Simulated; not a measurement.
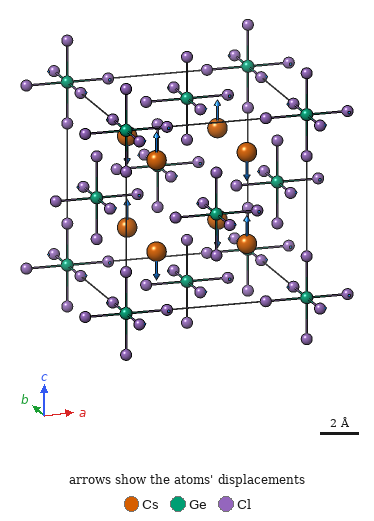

The lowest optical mode of crystalline Cs₂GeCl₆, space group Fm-3m (No. 225), at the zone centre. Displacements are drawn as blue arrows; their common scale and sign are arbitrary. A ball-and-stick model of the conventional cell (4 times the calculation's cell), seen slightly off an axis. Lengths and directions refer to the drawn axes. Only the shorter bonds are drawn.

The calculation used DFT PBEsol, scalar-relativistic, plane waves, PAW.

The input:
```yaml
crystal:
  lattice:
    - [0.0, 5.1084420592, 5.1084420592]
    - [5.1084420592, 0.0, 5.1084420592]
    - [5.1084420592, 5.1084420592, 0.0]
  atoms:
    - { symbol: Cs, position: [0.25, 0.25, 0.25] }
    - { symbol: Cs, position: [0.75, 0.75, 0.75] }
    - { symbol: Ge, position: [0.0, 0.0, 0.0] }
    - { symbol: Cl, position: [0.7737128995, 0.2262871005, 0.2262871005] }
    - { symbol: Cl, position: [0.2262871005, 0.7737128995, 0.2262871005] }
    - { symbol: Cl, position: [0.2262871005, 0.7737128995, 0.7737128995] }
    - { symbol: Cl, position: [0.7737128995, 0.2262871005, 0.7737128995] }
    - { symbol: Cl, position: [0.2262871005, 0.2262871005, 0.7737128995] }
    - { symbol: Cl, position: [0.7737128995, 0.7737128995, 0.2262871005] }
basis:
  ecutwfc: 420
kpoints:
  mp_grid: { grid: [6, 6, 6] }
hamiltonian:
  xc: pbesol
scf:
  occupations: { method: gaussian, width: 0.05 }
output:
  eigenvalues: true
phonons:
  method: fd
  supercell: [1, 1, 1]
  amplitude: 0.02
  eigenvectors: true
  dielectric: false
```

Run as
```bash
dft run input.yaml --threads 2 --pin off --max-ram 5120MiB --backend cpu --events-out ev --progress --plain --runs-dir out
```

Frequencies are those without the non-analytic (LO–TO) term.

Question: Is this crystal at a minimum with respect to the drawn distortion?

Answer: Yes: this softest mode has a real frequency, and so have all others here. That speaks for this wave vector alone: the rest of the zone wasn't checked in this run. This is the T₂g mode (triply degenerate; one member of the set is drawn) at 50 cm⁻¹, the lowest optical level, Raman-active by symmetry. The Ge atoms stay at rest; atoms of one kind move against one another, with no net shift of any sublattice; the kinetic energy is shared as Cs 99 %, Cl 1 %.

Cost: the PBEsol phonon run behind this took 48 s (wall time) on 2 threads of Intel Xeon 6975P-C (Granite Rapids), with a peak memory of 0.99 GiB. The host was shared with other jobs. The program was a development build.
